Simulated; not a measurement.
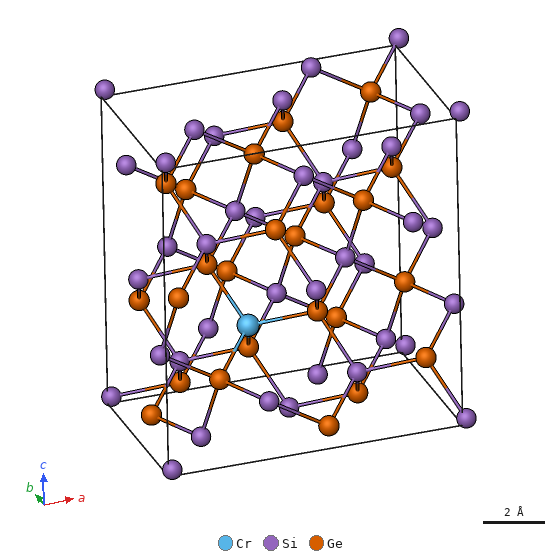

The crystal in a ball-and-stick representation, seen slightly off an axis. The outline marks the supercell. The host is SiGe, in a cell of 48 sites, and the cell is neutral.

**Name the defect and give its surroundings.**

Chromium on a silicon site (a substitutional impurity). It is bonded to four Ge in a tetrahedral arrangement at about 2.4 Å.

The calculation: unnamed code, DFT PBE, scalar-relativistic, plane waves, PAW, with an energy cutoff of 420 eV, k-grid 2×2×2, Gaussian smearing of 0.02 eV, collinear spins.

**Does the defective cell carry a moment?**

Yes, a net moment of 2.0 μB per cell in this solution.

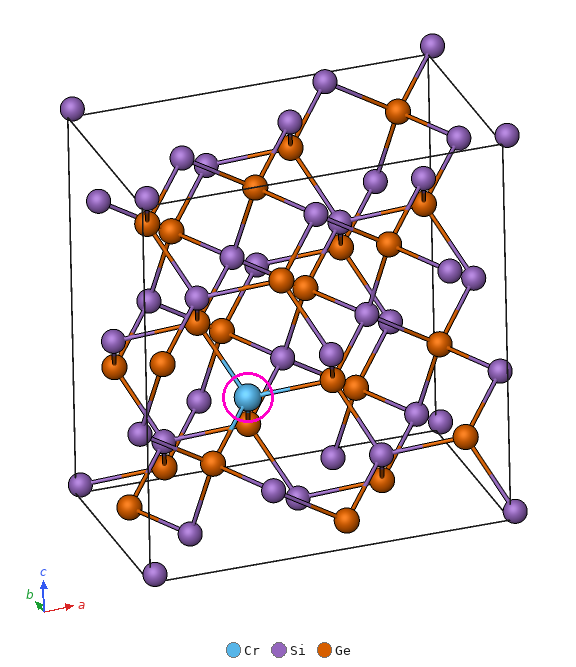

The same cell with a ring at the defect's site.

The atoms were relaxed in the host's cell with DFT PBE, scalar-relativistic, plane waves, PAW.

Timing: a run of the PBE relaxation behind this (48 atoms in its input) took 6.6 min of wall time on 4 threads of Arm Neoverse V1, with a peak memory of 4.8 GiB. The machine was shared, so the time is rough. The program was a development build.
